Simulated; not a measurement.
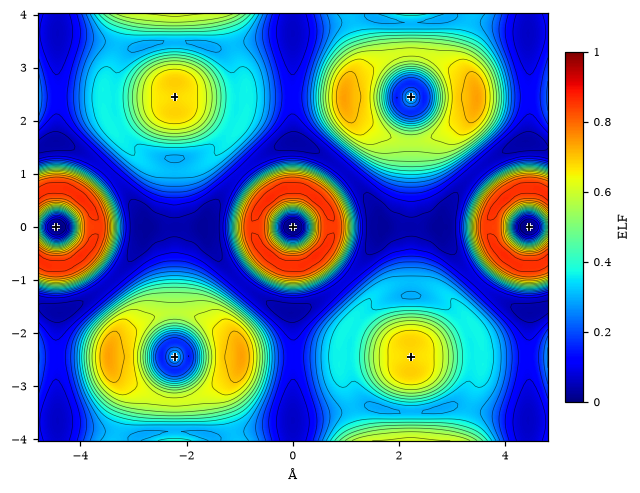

The electron localisation function on a plane through atoms (crosses mark nuclei in the plane).

These are results of DFT PBEsol, scalar-relativistic, plane waves, PAW, not measurements.

Candidates:
A. Al (slab), a = 2.84 Å, b = 4.02 Å, c = 27.78 Å, α = 90.00°, β = 90.00°, γ = 90.00°. 
B. SrAsPt, a = 4.24 Å, b = 4.24 Å, c = 8.91 Å, α = 90.00°, β = 90.00°, γ = 120.00°. Space group P6₃/mmc; a cell that goes back to a database of computed crystals (as listed there, or changed since), not necessarily the ambient phase.

Which candidate gave the map?

Answer. Candidate B: SrAsPt on the (110) plane of the conventional cell, which holds Sr, As and Pt. Sr–As (3.31 Å): the ELF is about 0.15 at the midpoint (no localised pair shows between them). Sr–Pt (3.31 Å): the ELF is about 0.20 at the midpoint: no shared electron pair shows on this line.

Wall-clock times: PBEsol cell relaxation (6 atoms), 40 s on 2 threads of Arm Neoverse V1; PBEsol relaxation (10 atoms), 46 s on one thread of AMD EPYC 9R45 (Zen 5). The times give a sense of scale, and aren't a controlled comparison. The hosts were shared with other jobs. The program was a development build.
